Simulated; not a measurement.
**A series of single points on Ru**

System: Ru (2 atoms in the cell).
Method: DFT PBEsol, scalar-relativistic, plane waves, PAW, no spin polarisation.

The 6 runs differ only in the geometry, by a strain of the cell at fixed fractional positions. Against run 3, the strain is εxx = −0.86 η and εyy = η. The structure derives from an entry of the Crystallography Open Database.

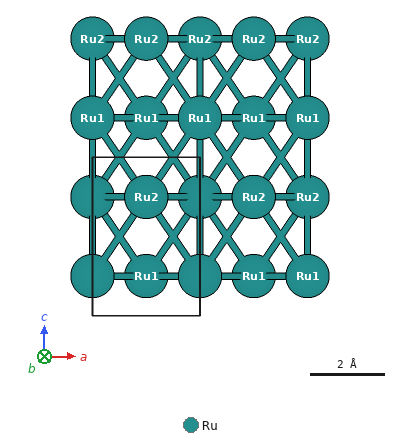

Figure 1. The structure of run 3 (ball-and-stick view of the cell 2 times as large as that of the calculation, set on its symmetry axes, repeated 2 × 1 × 2, along the b axis; atoms are numbered from 1 in the order of the input). An atom can appear more than once, as a periodic image.

**Input of run 3**
```yaml
crystal:
  lattice:
    - [2.9087342843, 0.0, 0.0]
    - [-1.4543671421, 2.1675441389, 0.0]
    - [0.0, 0.0, 4.2819]
  atoms:
    - { symbol: Ru, position: [0.3333333333, 0.6666666667, 0.25] }
    - { symbol: Ru, position: [0.6666666667, 0.3333333333, 0.75] }
basis:
  ecutwfc: 420
kpoints:
  mp_grid: { grid: [24, 24, 12] }
hamiltonian:
  xc: pbesol
scf:
  occupations: { method: gaussian, width: 0.15 }
output:
  forces: true
  stress: true
  eigenvalues: true
```

Command:
```bash
dft run input.yaml --threads 1 --pin off --max-ram 2560MiB --backend cpu --events-out ev --progress --plain --runs-dir out
```

Lattice vectors (Å) and fractional positions of run 3:
```
   2.908734    0.000000    0.000000
  -1.454367    2.167544    0.000000
   0.000000    0.000000    4.281900
Ru  0.333333  0.666667  0.250000
Ru  0.666667  0.333333  0.750000
```

Run 4 differs from it as follows:
```diff
-    - [2.9087342843, 0.0, 0.0]
-    - [-1.4543671421, 2.1675441389, 0.0]
+    - [2.8072668093, 0.0, 0.0]
+    - [-1.4036334046, 2.2554175499, 0.0]
```

**Results, with one run withheld**

```tsv
run	strain parameter η (%)	free energy per atom, from the lowest run given (meV)	pressure (GPa)
1	−8.1081	382.50	16.98
2	−4.0541	188.50	7.91
3	0.0000	0.00	0.38
4	4.0541	?	?
5	16.2162	34.33	1.63
6	24.3243	708.87	28.21
```

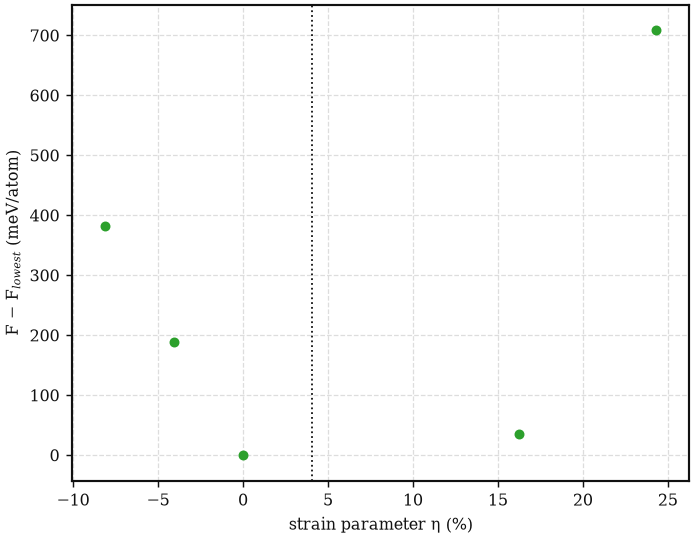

Figure 2. Free energy per atom of the runs given; the dotted line marks run 4.

What should run 4 give?

A cubic polynomial in the coordinate, fitted to the 5 runs given, misses them by at most 10.14 meV per atom. With x = η − 5.6757, it reads F = −137.56 − 13.489 x + 2.3649 x² + 0.042569 x³ (meV per atom). At run 4 it gives −109.65 meV per atom, and the run itself gives −129.40. The fit has its minimum at η = 8.3365 %. The fit misses that run by 19.75 meV per atom.

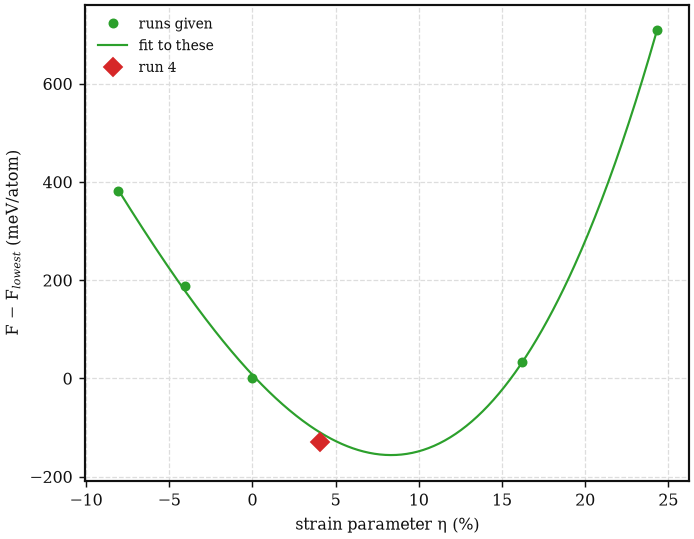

Figure 3. The fit and the withheld run.

**Output, shortened to warnings, some set-up lines, iterations and results (run 4)**
```
Basis set: ecut = 420 eV, 545 PW (Γ), exchange–correlation on 40×36×60 points (8 copies of the dense FFT grid, shifted against one another)
Symmetry: 8 space group operations
k-points: 1099 of 6912
Initial density: superposition of atomic densities (neutral atoms: chi_scale 0, normalization atom), corrected by the library's trained network
[...]
SCF iter   1: F=—  HF=-11632.918241 eV  |F-HF|=—  |Δ(HF+E_count)|=         —  Δρ=1.09e-2  dr2=2.04e-2  ethr=1.77e-3  ⟨swp⟩=5.0  Hψ=85398  notcnv=0
SCF iter   2: F=—  HF=-11632.915031 eV  |F-HF|=—  |Δ(HF+E_count)|=   3.21e-3  Δρ=5.66e-3  dr2=5.12e-3  ethr=6.38e-5  ⟨swp⟩=2.6  Hψ=38807  notcnv=0
SCF iter   3: F=—  HF=-11632.914061 eV  |F-HF|=—  |Δ(HF+E_count)|=   9.71e-4  Δρ=3.74e-4  dr2=1.23e-5  ethr=1.60e-5  ⟨swp⟩=2.0  Hψ=30657  notcnv=0
SCF iter   4: F=—  HF=-11632.914052 eV  |F-HF|=—  |Δ(HF+E_count)|=   8.82e-6  Δρ=8.34e-5  dr2=1.38e-6  ethr=3.85e-8  ⟨swp⟩=2.0  Hψ=39581  notcnv=0
SCF iter   5: F=-11632.914052 eV  HF=-11632.914052 eV  |F-HF|=3.64e-8  |Δ(HF+E_count)|=   2.85e-7  Δρ=1.83e-5  dr2=5.38e-8  ethr=4.32e-9  ⟨swp⟩=2.0  Hψ=35730  notcnv=0
SCF iter   6: F=-11632.914052 eV  HF=-11632.914052 eV  |F-HF|=9.39e-10  |Δ(HF+E_count)|=   1.96e-8  Δρ=4.17e-6  dr2=2.38e-9  ethr=1.68e-10  ⟨swp⟩=2.4  Hψ=85179  notcnv=0
SCF 1 converged in 6 iterations: F = -11632.914052 eV  dr2 = 2.38e-9
SCF converged after 6 iterations
Free energy (F): -11632.914052 eV
Harris-Foulkes:  -11632.914052 eV  (|F-HF|=9.39e-10)
Internal energy: -11632.894968 eV  (E = F + TS)
E sigma→0 (E₀):  -11632.904510 eV
Entropy (-TS):   -0.019084 eV (-9.542 meV/atom)
Fermi energy:    23.442656 eV
--- Per-component energies (eV) ---
  E_band       = -108.784333
  E_kinetic    = 1028.227114
  E_local      = -2516.171877  (includes V_loc(G=0)·N_el)
  E_nonlocal   = 689.378496
  E_hartree    = 805.994628
  E_xc         = -379.110854
  E_vxc        = -477.580643  (∫ρ·V_xc dr)
  E_paw        = -6798.752478  (= ΣΔE_a)
  E_vpaw       = -444.628400  (= ΣTr[D̂ρ^β])
  E_aug_tail   = -0.000425  (compensation charges beyond the density's cutoff)
  E_ewald      = -4462.966164
  E_core_change = 0.506592  (= ΣΔE_core)
  E_smearing   = -0.019084  (= −TS)
  E_closure    = 0.000000  (closes the sum)
  Σ components = -11632.914052   (vs F -11632.914052, Δ=0.00e0)
--- Forces (eV/Å), atoms counted from 1 ---
  atom   1  Ru    -0.00000000    -0.20233497     0.00000000
  atom   2  Ru     0.00000000     0.20233497     0.00000000
  max |Σ_I F_I| component: 2.78e-17 eV/Å
--- Stress (GPa, compression-positive) ---
      -17.579232       0.000000       0.000000
        0.000000      11.073726       0.000000
        0.000000       0.000000      -7.109270
  P = ⅓ Tr σ = -4.5383 GPa (-45.383 kbar)
```

Time and hardware: 6 timed runs behind this (PBEsol single point; inputs of 2 atoms) needed 54 to 59 s of wall time each (median 57 s), on one thread of Intel Xeon at 2.5 GHz (Skylake/Cascade Lake). The hosts were shared, and the program was a development build.
